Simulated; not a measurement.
# Single-point calculation of Al5P4

System: Al5P4 (slab, 9 atoms in the cell).
Method: DFT PBE, scalar-relativistic, plane waves, PAW, no spin polarisation.

The structure derives from an entry of the Crystallography Open Database. It belongs to a series of runs on one base structure; here: (1 0 0) slab cut from the bulk. Figures and captions count atoms from 1; the log counts them from 0 in places.

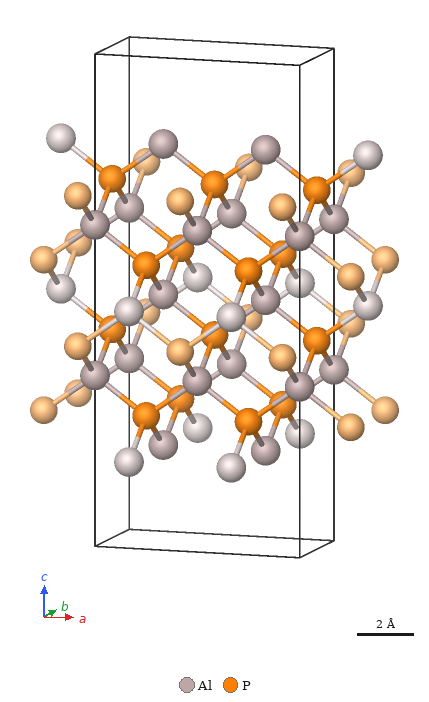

Figure 1. The input geometry (ball-and-stick view of the 2 × 1 repeat of the cell, with the vacuum cut short, seen slightly off an axis; neighbours outside the cell are drawn fainter). An atom can appear more than once, as a periodic image.

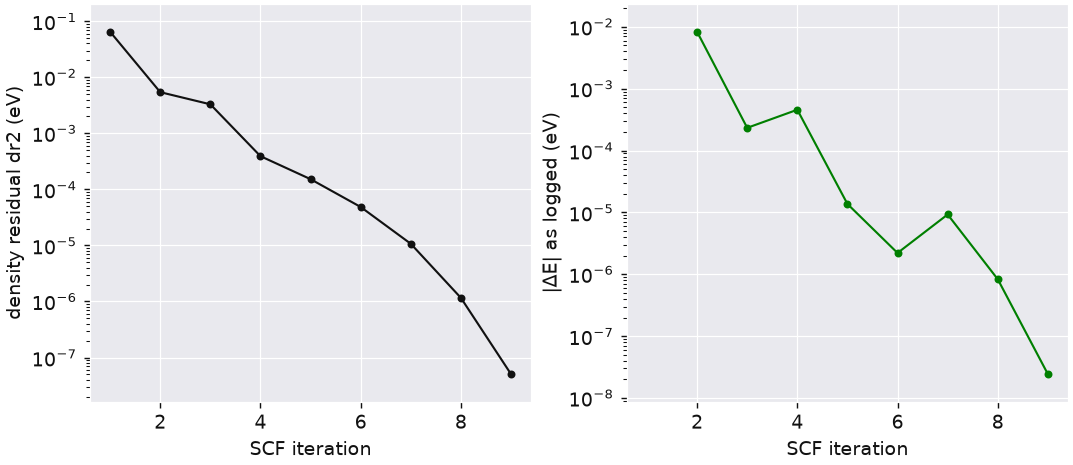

Figure 2. Convergence of the self-consistent field: density residual dr2 and size of the energy change against the SCF iteration. The residual falls at every step.

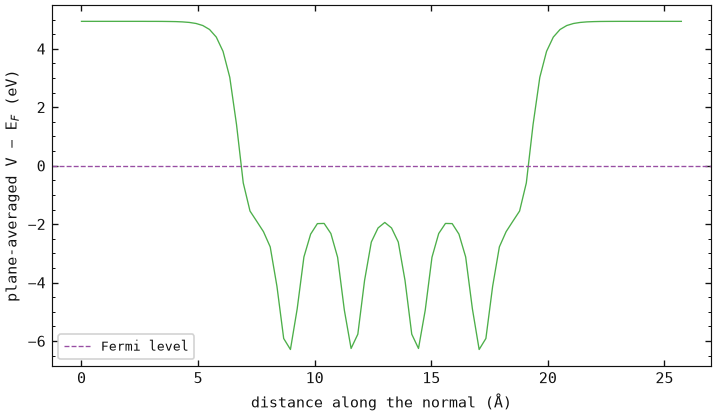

Figure 3. Plane average of the electrostatic potential energy of an electron across the cell, from the Fermi level. The vacuum level lies 4.94 eV above the Fermi level.

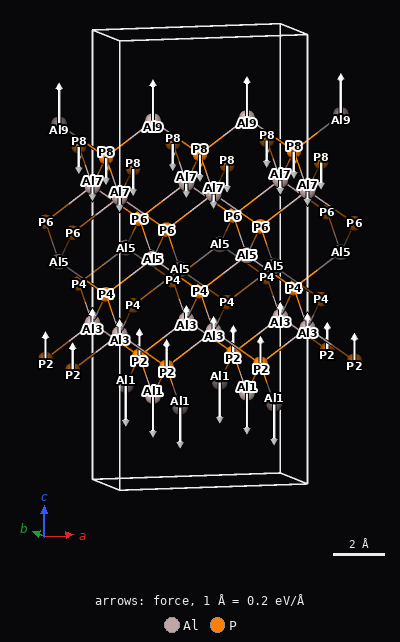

Figure 4. Forces on the atoms as white arrows (ball-and-stick view of the 2 × 1 repeat of the cell, with the vacuum cut short, seen slightly off an axis; neighbours outside the cell are drawn fainter; atoms are numbered from 1 in the order of the input). The largest act on Al1, Al9 (0.35 eV/Å); P2, P8 (0.24 eV/Å); Al3, Al7 (0.14 eV/Å). The geometry is not a stationary point of this energy.

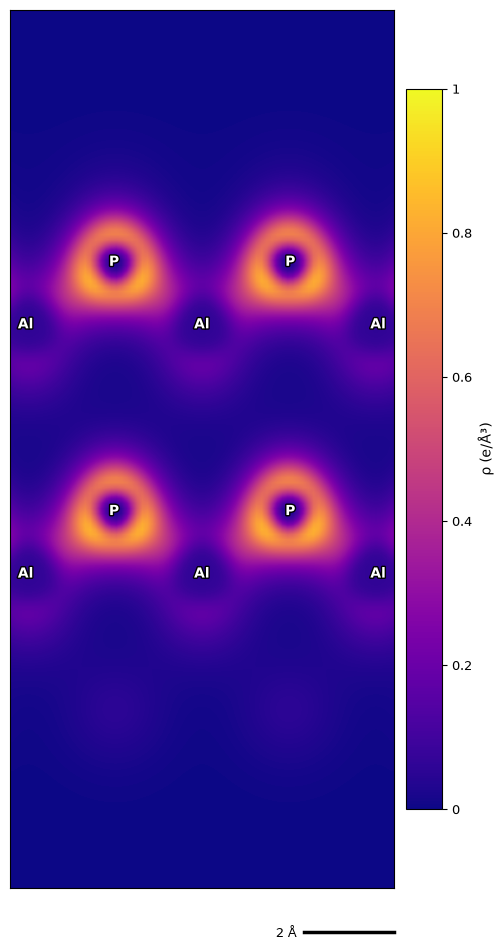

Figure 5. Valence electron density on the (100) plane of the calculation cell, a cut from vacuum to vacuum. Al–P (2.38 Å): the density is about 0.51 e/Å³ at the midpoint. The density dies away to nearly zero in the vacuum. In a PAW calculation such maps are meaningful between the atoms, not at the nuclei.

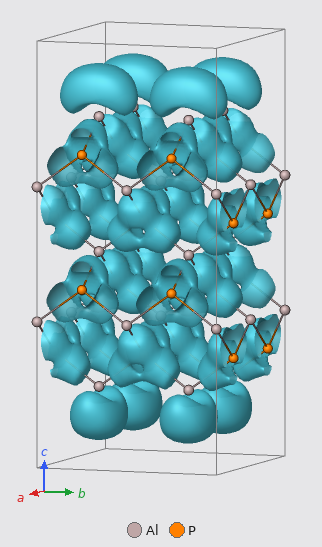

Figure 6. Isosurface of the ELF at 0.75 (cyan), seen slightly off an axis. Core shells and regions of very low density are left out. Sticks mark near contacts.

These pictures come from the run below.

### Input file
```yaml
crystal:
  lattice:
    - [3.8938964222, 0.0, 0.0]
    - [0.0, 3.8938964222, 0.0]
    - [0.0, 0.0, 26.0136022615]
  atoms:
    - { symbol: Al, position: [0.5, 0.5, 0.2883107047] }
    - { symbol: P, position: [0.5, 0.0, 0.3412330285] }
    - { symbol: Al, position: [0.0, 0.0, 0.3941553524] }
    - { symbol: P, position: [0.0, 0.5, 0.4470776762] }
    - { symbol: Al, position: [0.5, 0.5, 0.5] }
    - { symbol: P, position: [0.5, 0.0, 0.5529223238] }
    - { symbol: Al, position: [0.0, 0.0, 0.6058446476] }
    - { symbol: P, position: [0.0, 0.5, 0.6587669715] }
    - { symbol: Al, position: [0.5, 0.5, 0.7116892953] }
basis:
  ecutwfc: 420
kpoints:
  mp_grid: { grid: [7, 7, 1] }
hamiltonian:
  xc: pbe
scf:
  occupations: { method: gaussian, width: 0.05 }
output:
  forces: true
  stress: true
  eigenvalues: true
  write_density: true
  write_potential: true
  elf: true
  volumetric_format: npy
efield:
  axis: 3
  dipole_correction: true
  ramp_width: 0.04
```

Run as:
```bash
dft run input.yaml --threads 1 --pin off --max-ram 2560MiB --backend cpu --events-out ev --progress --plain --runs-dir out
```

### Output
```
Engine: dft, x86_64-unknown-linux-gnu
Pseudopotentials: kind: paw
Pseudopotential: Al, paw, valence charge 3, recommended cutoff 420 eV (normal), Al.paw
Pseudopotential: P, paw, valence charge 5, recommended cutoff 420 eV (normal), P.paw
Functional definition: PBE
  parameter kappa = 0.804
  parameter beta = 0.06672455060314922
  exchange = pbe_x(kappa = kappa, mu = beta*pi^2/3)
  correlation = pbe_c(beta = beta)
Crystal: 9 atoms, lattice volume = 394.429 Å³
Basis set: ecut = 420 eV, 7775 PW (Γ), exchange–correlation on 54×54×360 points (8 copies of the dense FFT grid, shifted against one another)
Bands: 27, of which v1, the nominal top of the filled ones, is band 18 counted from 1 (17 counted from 0)
Symmetry: 4 space group operations
k-points: 16 of 49
Non-local potential: Al, projectors of the file, l = 0: 2, l = 1: 2, l = 2: 1
Non-local potential: P, projectors of the file, l = 0: 2, l = 1: 2, l = 2: 2
PAW form: soft (Blöchl's): semilocal exchange-correlation on the pseudo side does not see the compensation charge
PAW one-centre angular grid: Al, 110 points (default); XC on 64 Gauss nodes
PAW one-centre angular grid: P, 110 points (default); XC on 64 Gauss nodes
Initial density: superposition of atomic densities (neutral atoms: chi_scale 0, normalization atom), corrected by the library's trained network
Initial wavefunctions: pseudopotential atomic-orbital guess
Functional: x = pbe(κ = 0.804, μ = 0.2195149727645171), c = pbe(β = 0.06672455060314922)
SCF iter   1: F=—  HF=-5711.477486 eV  |F-HF|=—  |Δ(HF+E_count)|=         —  Δρ=2.09e-3  dr2=6.47e-2  ethr=1.77e-3  p=0.000 e·Å  D=2.50e-14 V/Å  ΔV_dip=-0.00 eV  dr2_dipole=6.09e-6  V_vac-E_F(+/−)=4.73/4.73 eV  ⟨swp⟩=10.6  Hψ=3185  notcnv=0  defer=7
efield: sawtooth ramp at fractional position 0.9800 (placed from the atoms, in the widest stretch of the axis that holds none; the zero of the levels goes with the place), width 0.0400; the density the first Hamiltonian is built on has a dipole p = 0.000 e·Å; the dipole correction subtracts the counter field D = 2.50e-14 V/Å, which shifts the + side's vacuum level by -0.00 eV against the − side's; the planar-averaged density in the ramp window peaks in size at 4.4e-5 e/Å³
preconditioner: auto → LDOS  [insulator: Δε(μ)=0.095 eV  Ē_g=7.725 eV  σ=0.050 eV  W_gap=0.59  n_scr=42 (ndim 8)  ℏωp=11.1 eV  f_vac=0.415  D(μ)=6.12/eV (n_scr^D=24)  ε∞_Penn≈3.1  β→1.0]
SCF iter   2: F=—  HF=-5711.469162 eV  |F-HF|=—  |Δ(HF+E_count)|=   8.32e-3  Δρ=9.03e-4  dr2=5.42e-3  ethr=1.85e-4  p=-0.000 e·Å  D=-5.38e-5 V/Å  ΔV_dip=0.00 eV  dr2_dipole=4.93e-8  V_vac-E_F(+/−)=4.88/4.88 eV  ⟨swp⟩=3.4  Hψ=908  notcnv=0  defer=61
SCF iter   3: F=—  HF=-5711.469396 eV  |F-HF|=—  |Δ(HF+E_count)|=   2.33e-4  Δρ=4.46e-4  dr2=3.29e-3  ethr=1.55e-5  p=-0.000 e·Å  D=-3.20e-5 V/Å  ΔV_dip=0.00 eV  dr2_dipole=1.49e-6  V_vac-E_F(+/−)=4.89/4.89 eV  ⟨swp⟩=2.1  Hψ=637  notcnv=0  defer=61
SCF iter   4: F=—  HF=-5711.468939 eV  |F-HF|=—  |Δ(HF+E_count)|=   4.57e-4  Δρ=1.54e-4  dr2=3.91e-4  ethr=9.39e-6  p=-0.000 e·Å  D=-2.21e-5 V/Å  ΔV_dip=0.00 eV  dr2_dipole=2.69e-7  V_vac-E_F(+/−)=4.91/4.91 eV  ⟨swp⟩=2.2  Hψ=598  notcnv=0  defer=61
SCF iter   5: F=—  HF=-5711.468925 eV  |F-HF|=—  |Δ(HF+E_count)|=   1.37e-5  Δρ=6.23e-5  dr2=1.52e-4  ethr=1.12e-6  p=-0.000 e·Å  D=-1.46e-5 V/Å  ΔV_dip=0.00 eV  dr2_dipole=5.70e-8  V_vac-E_F(+/−)=4.92/4.92 eV  ⟨swp⟩=2.8  Hψ=635  notcnv=0  defer=61
SCF iter   6: F=—  HF=-5711.468923 eV  |F-HF|=—  |Δ(HF+E_count)|=   2.21e-6  Δρ=3.36e-5  dr2=4.85e-5  ethr=4.33e-7  p=-0.000 e·Å  D=-7.05e-6 V/Å  ΔV_dip=0.00 eV  dr2_dipole=2.35e-8  V_vac-E_F(+/−)=4.93/4.93 eV  ⟨swp⟩=2.2  Hψ=422  notcnv=0  defer=61
SCF iter   7: F=—  HF=-5711.468913 eV  |F-HF|=—  |Δ(HF+E_count)|=   9.26e-6  Δρ=1.66e-5  dr2=1.07e-5  ethr=1.39e-7  p=-0.000 e·Å  D=-9.78e-7 V/Å  ΔV_dip=0.00 eV  dr2_dipole=2.07e-11  V_vac-E_F(+/−)=4.94/4.94 eV  ⟨swp⟩=2.1  Hψ=465  notcnv=0  defer=61
SCF iter   8: F=—  HF=-5711.468913 eV  |F-HF|=—  |Δ(HF+E_count)|=   8.31e-7  Δρ=7.52e-6  dr2=1.16e-6  ethr=3.06e-8  p=0.000 e·Å  D=3.47e-7 V/Å  ΔV_dip=-0.00 eV  dr2_dipole=7.07e-10  V_vac-E_F(+/−)=4.94/4.94 eV  ⟨swp⟩=2.3  Hψ=451  notcnv=0  defer=61
SCF iter   9: F=-5711.468913 eV  HF=-5711.468913 eV  |F-HF|=3.02e-9  |Δ(HF+E_count)|=   2.43e-8  Δρ=2.49e-6  dr2=5.06e-8  ethr=2.86e-10  p=0.000 e·Å  D=3.73e-7 V/Å  ΔV_dip=-0.00 eV  dr2_dipole=2.78e-11  V_vac-E_F(+/−)=4.94/4.94 eV  ⟨swp⟩=18.8  Hψ=4395  notcnv=0
SCF 1 converged in 9 iterations: F = -5711.468913 eV  dr2 = 5.06e-8
  greatest PAW one-centre occupation: 0.785 electrons in one spin orbital (limit 2), on the P atom at site 1 (counted from 0), in its partial waves of l = 0
WARN: The output density's exchange-correlation potential varies sharply where the density is thin. Do not read a vacuum level from v_tot or v_xc, or from such a field of the output density. On a cell that repeats whose density bears no net charge and no dipole along the vacuum's axis use v_es (v_loc + v_h of the components); under efield.dipole_correction with no amplitude use v_es + v_field, which holds any external_charges[].barrier, or the levels of the report's work_function block, which leave it out; under a non-zero efield.amplitude the vacuum is tilted and has no level; on a cell that repeats and bears such a dipole with no correction it is tilted too, and efield.dipole_correction with no amplitude gives each side of its ramp a level where efield: is served; in a cell that repeats whose density bears a net charge (total_charge, or a fill off its count) it is curved and has none; of a slab under crystal.periodic whose density bears no net charge use v_es, which has a level on each side, short of where the two are joined; of another it falls or rises all the way out and has none; of a slab beside external_charges read slab_vacuum_level instead, which it has where they leave it neutral. The grid or the basis barely resolves most such structure, and the values can differ between equally converged runs; as a rule a tighter scf.convergence.dr2_threshold does not remove it. Where the density itself ripples (under the LDA too) a higher basis.ecutwfc lessens it. The files hold the spikes' plane waves up to the density's cutoff. Files: v_tot_of_output_density and the like, and their columns of v_z.tsv (output.write_potential); v_xc_of_output_density and the like, and their columns of v_comp_z.tsv (output.write_potential_components). Measured: with its Gaussian average of σ = 0.25 Å subtracted twice, the exchange-correlation potential is over 0.1 eV at 32 of the grid points where the equally averaged density (valence and model cores) is under 1e-3 e/Å³, and 0.128 eV at the most among them, at an averaged density of 4.4e-8 e/Å³. The input density's (outcome.potential() and, of a run that writes arrays, v_tot and v_xc) is over 0.1 eV, so measured, at 22 points of its own thin density, 0.110 eV at the most. See output.write_potential in the manual, Limitations
SCF converged after 9 iterations
Free energy (F): -5711.468913 eV
Harris-Foulkes:  -5711.468913 eV  (|F-HF|=3.02e-9)
Internal energy: -5711.461136 eV  (E = F + TS)
E sigma→0 (E₀):  -5711.465024 eV
Entropy (-TS):   -0.007776 eV (-0.864 meV/atom)
Fermi energy:    0.225743 eV
Dipole field:    D = -0.000005 V/Å  (p = -0.000010 e·Å, saw-weighted, corrected)
Work function:   Φ+ = 4.9384 eV   Φ− = 4.9383 eV
Levels:          The Fermi level and band energies are counted from a zero that moves with the ramp; work functions are not
--- Per-component energies (eV) ---
  E_band       = -167.458030
  E_kinetic    = 388.079838
  E_local      = -9412.474833  (includes V_loc(G=0)·N_el)
  E_nonlocal   = 189.226804
  E_hartree    = 4548.455029
  E_xc         = -439.502601
  E_vxc        = -380.615751  (∫ρ·V_xc dr)
  E_paw        = -4614.290093  (= ΣΔE_a)
  E_vpaw       = -48.584563  (= ΣTr[D̂ρ^β])
  E_aug_tail   = 0.000002  (compensation charges beyond the density's cutoff)
  E_efield     = 0.000000  (sawtooth field / dipole correction)
  E_vefield    = 0.000000  (∫n·V_field dr)
  E_ewald      = 3629.044717
  E_smearing   = -0.007776  (= −TS)
  E_closure    = -0.000000  (closes the sum)
  Σ components = -5711.468913   (vs F -5711.468913, Δ=0.00e0)
--- Forces (eV/Å), atoms counted from 1 ---
  atom   1  Al     0.00000000     0.00000000    -0.34986497
  atom   2  P      0.00000000     0.00000000     0.23827387
  atom   3  Al     0.00000000     0.00000000     0.13560568
  atom   4  P      0.00000000     0.00000000    -0.02887085
  atom   5  Al     0.00000000     0.00000000    -0.00000601
  atom   6  P      0.00000000     0.00000000     0.02890099
  atom   7  Al     0.00000000     0.00000000    -0.13560509
  atom   8  P      0.00000000     0.00000000    -0.23828815
  atom   9  Al     0.00000000     0.00000000     0.34986888
  max |Σ_I F_I| component: 1.44e-5 eV/Å
--- Stress (GPa, compression-positive) ---
       -0.539415       0.000000       0.000000
        0.000000      -0.539402       0.000000
        0.000000       0.000000       0.494889
  P = ⅓ Tr σ = -0.1946 GPa (-1.946 kbar)
--- Band table (eV; the first three rows and the last of 16) ---
  k-point 0: bands = ["-11.9235", "-11.5236", "-10.8783", "-10.1611", "-5.7386", "-4.9995", "-3.7283", "-2.6253", "-2.6253", "-2.2582", "-2.2582", "-2.2080", "-1.6655", "-1.6655", "-1.0159", "-1.0159", "-0.3077", "0.1446", "1.1642", "1.6167", "2.0690", "2.1065", "2.7048", "2.9914", "3.2183", "3.4278", "3.8336"]
  k-point 1: bands = ["-11.7821", "-11.3975", "-10.7832", "-10.1165", "-5.6498", "-5.0452", "-4.1200", "-3.2579", "-3.0465", "-2.5326", "-2.5099", "-2.1618", "-2.0388", "-1.6066", "-1.4497", "-1.0146", "-0.0070", "0.0598", "1.5460", "2.0418", "2.5941", "2.8982", "2.9886", "3.2041", "3.5335", "3.7416", "3.9267"]
  k-point 2: bands = ["-11.3823", "-11.0567", "-10.5620", "-10.0799", "-5.6179", "-5.4347", "-4.9182", "-4.3439", "-3.7070", "-3.3892", "-2.2569", "-2.1879", "-1.9080", "-1.7004", "-1.4826", "-1.0733", "-0.1602", "0.1579", "1.6722", "2.1200", "2.6161", "2.7650", "3.1788", "3.8118", "4.0882", "4.1465", "4.4821"]
  k-point 15: bands = ["-9.9878", "-9.9370", "-9.8578", "-9.8065", "-5.7835", "-5.6207", "-5.6007", "-4.9574", "-4.9067", "-3.7270", "-3.6112", "-3.0790", "-3.0358", "-2.8913", "-2.8806", "-2.7224", "0.0456", "0.2171", "0.5182", "0.5518", "1.9136", "1.9971", "2.4334", "2.9391", "3.5744", "3.9811", "4.0586"]
```

### Summary

| quantity | value |
| --- | --- |
| outcome | converged |
| electrons treated | 35 |
| free energy | −5711.4689 eV |
| work function, top face | 4.94 eV |
| work function, bottom face | 4.94 eV |
| Fermi energy | 0.226 eV |
| gap on the k-point mesh | none (metallic) |
| work function (upper face) | 4.94 eV |
| largest force (length of the vector) | 0.350 eV/Å |
| hardware | 1 thread of Intel Xeon @ 2.50GHz (Skylake/Cascade Lake), 189 GiB of memory available, shared host |
| wall time | 47 s |
| peak memory | 0.53 GiB |

### Notes

Warnings of the run: the exchange-correlation potential is rough where the density is thin.
